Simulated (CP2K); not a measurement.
## Energy of Ga along an even scaling of the cell

System: Ga (2 atoms in the cell).
Method: Kohn-Sham DFT of a periodic cell, PBEsol, GTH-PBE with UZH-TZVP basis, no spin polarisation (CP2K 2026.2).

The 6 runs differ only in the geometry, by an even scaling of the cell at fixed fractional positions. The structure derives from a Materials Project entry.

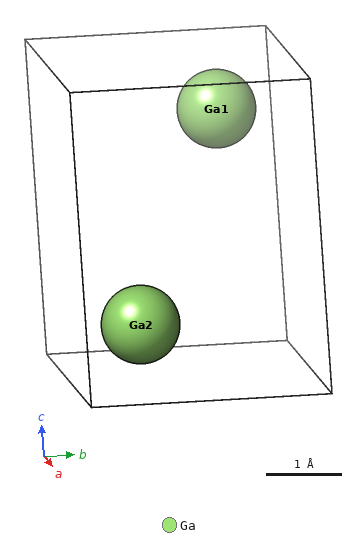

Figure 1. The structure of run 4 (ball-and-stick view of the cell of the calculation, seen slightly off an axis; atoms are numbered from 1 in the order of the input). An atom can appear more than once, as a periodic image.

**Input of run 4**
```
&GLOBAL
  PROJECT ga_eos
  RUN_TYPE ENERGY_FORCE
  PRINT_LEVEL LOW
&END GLOBAL
&FORCE_EVAL
  METHOD QS
  STRESS_TENSOR ANALYTICAL
  &DFT
    BASIS_SET_FILE_NAME BASIS_MOLOPT_UZH
    POTENTIAL_FILE_NAME POTENTIAL_UZH
    WFN_RESTART_FILE_NAME previous-RESTART.kp
    &MGRID
      CUTOFF 450
      REL_CUTOFF 60
      NGRIDS 4
    &END MGRID
    &QS
      METHOD GPW
      EPS_DEFAULT 1.0E-10
    &END QS
    &KPOINTS
      SCHEME MONKHORST-PACK 10 8 7
      GAMMA_CENTERED T
      SYMMETRY T
      SYMMETRY_BACKEND SPGLIB
    &END KPOINTS
    &SCF
      SCF_GUESS RESTART
      EPS_SCF 1.0E-6
      MAX_SCF 100
      ADDED_MOS 10
      CHOLESKY OFF
      EPS_EIGVAL 1.0E-7
      &DIAGONALIZATION ON
        ALGORITHM STANDARD
      &END DIAGONALIZATION
      &MIXING ON
        METHOD BROYDEN_MIXING
        ALPHA 0.4
        BETA 1.5
        NBUFFER 8
      &END MIXING
      &SMEAR ON
        METHOD FERMI_DIRAC
        ELECTRONIC_TEMPERATURE 580.23
      &END SMEAR
    &END SCF
    &XC
      &XC_FUNCTIONAL
        &GGA_X_PBE_SOL
        &END GGA_X_PBE_SOL
        &GGA_C_PBE_SOL
        &END GGA_C_PBE_SOL
      &END XC_FUNCTIONAL
    &END XC
    &PRINT
      &KPOINTS ON
      &END KPOINTS
      &MULLIKEN ON
      &END MULLIKEN
      &MO ON
        ENERGIES T
        OCCUPATION_NUMBERS T
        &EACH
          QS_SCF 0
        &END EACH
        ADD_LAST NUMERIC
      &END MO
    &END PRINT
  &END DFT
  &SUBSYS
    &CELL
      A 2.7968227674 0.0000000000 0.0000000000
      B 0.0000000000 3.3033419319 0.0000000000
      C -1.3523282526 0.0000000000 4.0166995966
      PERIODIC XYZ
    &END CELL
    &COORD
      SCALED
      Ga  0.1345962700 0.7500000000 0.7701668300
      Ga  0.8654037300 0.2500000000 0.2298331700
    &END COORD
    &KIND Ga
      BASIS_SET TZVP-MOLOPT-PBE-GTH-q13
      POTENTIAL GTH-PBE-q13
    &END KIND
    &PRINT
      &ATOMIC_COORDINATES ON
      &END ATOMIC_COORDINATES
      &CELL ON
      &END CELL
    &END PRINT
  &END SUBSYS
  &PRINT
    &FORCES ON
    &END FORCES
    &STRESS_TENSOR ON
    &END STRESS_TENSOR
  &END PRINT
&END FORCE_EVAL
```

Command:
```bash
OMP_NUM_THREADS=1 cp2k.psmp -i ga_eos.inp -o ga_eos.out
```

Lattice vectors (Å) and fractional positions of run 4:
```
   2.796823    0.000000    0.000000
   0.000000    3.303342    0.000000
  -1.352328    0.000000    4.016700
Ga  0.134596  0.750000  0.770167
Ga  0.865404  0.250000  0.229833
```

Run 3 differs from it as follows:
```diff
-      A 2.7968227674 0.0000000000 0.0000000000
-      B 0.0000000000 3.3033419319 0.0000000000
-      C -1.3523282526 0.0000000000 4.0166995966
+      A 2.7597743949 0.0000000000 0.0000000000
+      B 0.0000000000 3.2595839063 0.0000000000
+      C -1.3344145108 0.0000000000 3.9634920125
```

**Results, with one run withheld**

| run | volume per atom (Å³) | free energy per atom, from the lowest run given (meV) | pressure (GPa) |
| --- | --- | --- | --- |
| 1 | 17.100 | 12.00 | 4.21 |
| 2 | 17.463 | 4.24 | 2.65 |
| 3 | 17.827 | ? | ? |
| 4 | 18.555 | 0.00 | −1.02 |
| 5 | 18.919 | 3.43 | −1.99 |
| 6 | 19.283 | 8.50 | −2.98 |

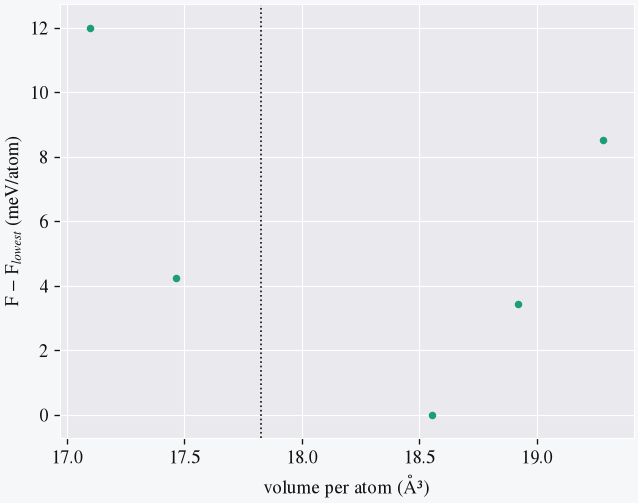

Figure 2. Free energy per atom of the runs given; the dotted line marks run 3.

What should run 3 give?

A cubic polynomial in V^(−2/3) (the Birch–Murnaghan form), fitted to the 5 runs given, misses them by at most 0.03 meV per atom. With x = V^(−2/3) − 0.14436 Å⁻², it reads F = −1.2242 − 192.71 x + 3.3495e+05 x² + 4.5621e+06 x³ (meV per atom). At run 3 it gives −0.01 meV per atom, and the run itself gives −0.17. The slope of the fit gives a pressure −dF/dV of 1.17 GPa there, and the run prints 1.27 GPa. The two needn't agree exactly: the fit is approximate, and the printed stress carries an error of its own. The fit has its minimum at 18.178 Å³ per atom, where V d²F/dV² gives 55.5 GPa. Cell shape and fractional positions are held, so this is the stiffness under even scaling; the relaxed bulk modulus wasn't computed.

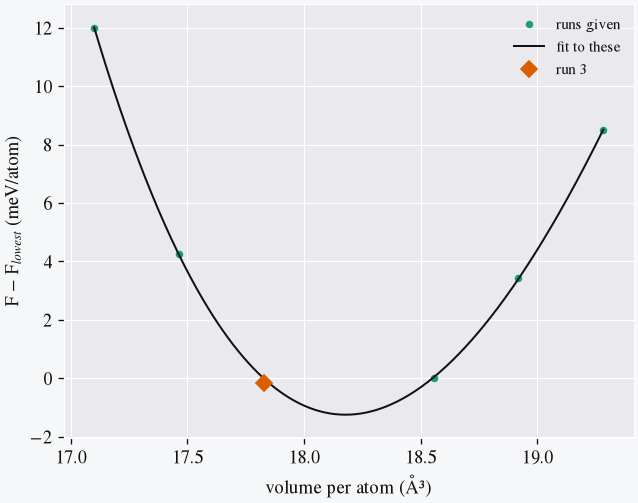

Figure 3. The fit and the withheld run.

**Some lines of the output (run 3)**
```
[...]
 CELL| Volume [angstrom^3]:                                            35.654449
 CELL_REF| Volume [angstrom^3]:                                        35.654449
                        Smear method:                                FERMI_DIRAC
  Step     Update method      Time    Convergence         Total energy    Change
  Fermi energy:                                                 0.22316832624786
  Total energy:                                              -148.86937894272904
  Total energy (extrapolated to T->0):                       -148.86930324394825
 MO| E(Fermi):            0.223168 a.u.          6.072719 eV
 MO| Band gap:            0.051689 a.u.          1.406520 eV
 MO| Band gap:            0.055914 a.u.          1.521503 eV
 MO| Band gap:            0.139858 a.u.          3.805719 eV
 MO| Band gap:            0.174659 a.u.          4.752710 eV
 MO| Band gap:            0.125422 a.u.          3.412901 eV
```

Run times: 6 timed runs behind this (PBEsol single point; inputs of 2 atoms) took 89 s to 1.8 min of wall time each (median 96 s), on one thread of Arm Neoverse V1. The hosts were shared, so the times are rough.
